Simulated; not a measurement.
## Electronic structure of AlSi7O16 (cell with a defect) in real space

```
Al Si O
1.0
     4.98175    4.98175    0.00000
     4.98175   -4.98175    0.00000
     0.00000    0.00000   -7.33543
Al Si O
1 7 16
Direct
  0.50000 0.00000 0.50000
  0.50000 0.50000 0.00976
  0.00000 0.50000 0.50000
  0.00000 0.00000 0.99024
  0.24340 0.24409 0.24423
  0.25591 0.74340 0.75577
  0.75660 0.75591 0.24423
  0.74409 0.25660 0.75577
  0.16668 0.41450 0.37350
  0.17544 0.92440 0.86797
  0.68975 0.93427 0.36390
  0.67894 0.42751 0.88990
  0.42440 0.32456 0.13203
  0.43427 0.81025 0.63610
  0.92751 0.82106 0.11010
  0.91450 0.33332 0.62650
  0.07249 0.17894 0.11010
  0.08550 0.66668 0.62650
  0.57560 0.67544 0.13203
  0.56573 0.18975 0.63610
  0.31025 0.06573 0.36390
  0.32106 0.57249 0.88990
  0.83332 0.58550 0.37350
  0.82456 0.07560 0.86797
```

Spin-polarised.

These are results of an electronic-structure code, DFT PBEsol, scalar-relativistic, plane waves, PAW, not measurements.

The density is the valence pseudo-density of a PAW calculation; it isn't the true density close to the nuclei.

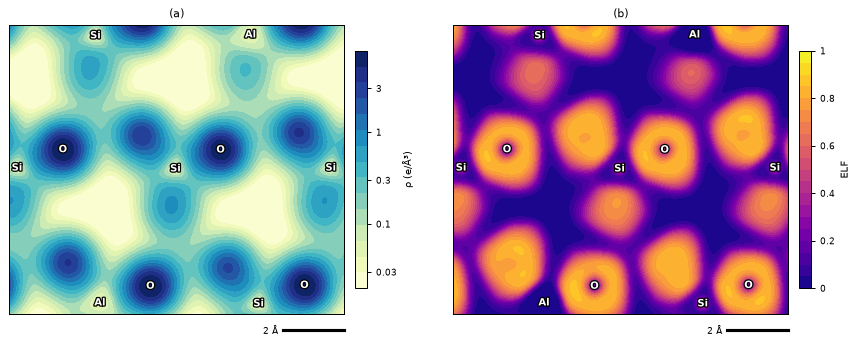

Figure 1. (a) valence electron density; (b) electron localisation function on the (111) plane of the calculation cell.

### What does the map show?

Atoms in the plane: Al, Si and O. Atoms just off the plane (O, 0.5 Å away) can leave unmarked features too. Si–O (1.62 Å): the density is about 1.2 e/Å³ at the midpoint; the ELF peaks at about 0.85 between the atoms: a polar covalent bond. Al–O (1.73 Å): ρ at the midpoint is about 0.81 e/Å³; the ELF peaks at about 0.85 in the valence shell of O, 0.7 Å from its nucleus, and is about 0.85 at the midpoint. Between the atoms the lowest density in this plane is 0.003 e/Å³. The ELF also peaks beside O, away from the bonds: lone-pair regions.

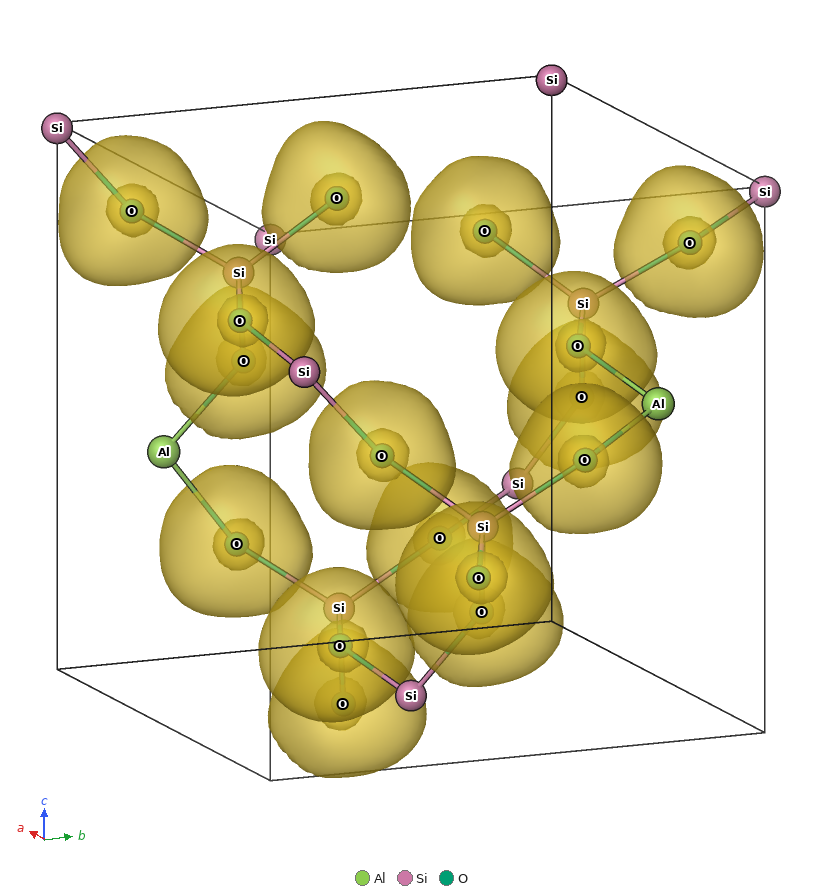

Figure 2. Isosurface of the ELF at 0.65 (yellow), seen at an oblique angle. Core shells and regions of very low density are left out. Sticks mark near contacts.

### Identify the bonds, lone pairs and shells in this picture.

The surface consists of 16 regions on O in which the atom's valence shell and bonds are merged, counted in one cell of 24 atoms. Regions shared between cells count once.


Si–O (1.60 Å): the ELF peaks at about 0.85 between the atoms; a polar covalent bond.

Time and hardware: the PBEsol relaxation behind this (24 atoms in its input) needed 12 s on 8 threads of Arm Neoverse V2, with a peak memory of 0.68 GiB. The command was `dft run input.yaml --threads 8 --pin off --max-ram 16384MiB --backend cpu --events-out ev --progress --plain --runs-dir out`. The host was shared with other jobs. The program was a development build.
